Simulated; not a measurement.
Take the following structure.

```cif
data_structure
_symmetry_space_group_name_H-M 'P -3 m 1'
_symmetry_Int_Tables_number 164
_cell_length_a 3.6457
_cell_length_b 3.6457
_cell_length_c 5.5663
_cell_angle_alpha 90.000
_cell_angle_beta 90.000
_cell_angle_gamma 120.000
_cell_volume 64.07
loop_
_atom_site_label
_atom_site_type_symbol
_atom_site_symmetry_multiplicity
_atom_site_Wyckoff_symbol
_atom_site_fract_x
_atom_site_fract_y
_atom_site_fract_z
_atom_site_occupancy
Sn1 Sn 1 a 0.00000 0.00000 0.00000 1
S1 S 2 d 0.66667 0.33333 0.26390 1
```

> Describe what this structure looks like.

The stoichiometry is SnS2. Its lattice is primitive hexagonal, its space group P-3m1 (No. 164). In terms of structure types, this is cadmium iodide (CdI₂, 1T) type. The cell has 3 atoms, namely 1 Sn, 2 S. About every Sn there are six S in an octahedral arrangement at 2.57 Å. Each S has three Sn in a trigonal pyramidal arrangement at 2.57 Å. The contacts within bonding distance build SnS2 layers parallel to (001).

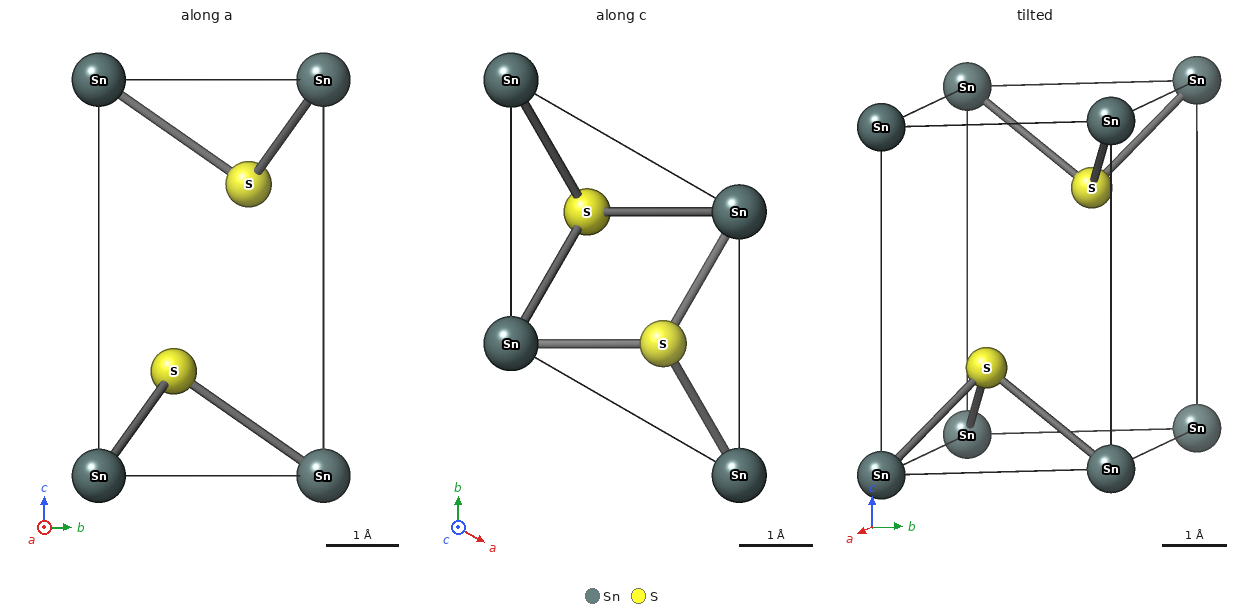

View along the a axis, along the c axis and slightly off an axis, drawn as a ball-and-stick model. The conventional unit cell is outlined; an atom on or near a face, edge or corner is repeated at each equivalent position. Colours: tin teal, sulfur yellow.

The structure was taken from a measured structure from the Crystallography Open Database. The cell was then strained or its atoms displaced on purpose. It was run through an electronic-structure code as a DFT input.

At this level of theory the cell isn't at rest (compressed, at 5 GPa), so its distances can differ from those at equilibrium, the more so the softer the solid.

Cost: the run behind this (3 atoms in its input) needed 8.2 s of wall time on one thread of Intel Xeon 6975P-C (Granite Rapids), with a peak memory of 0.67 GiB. Command: `dft run input.yaml --threads 1 --pin off --max-ram 4096MiB --backend cpu --events-out ev --progress --plain --runs-dir out`. The host was shared with other jobs. The program was a development build.
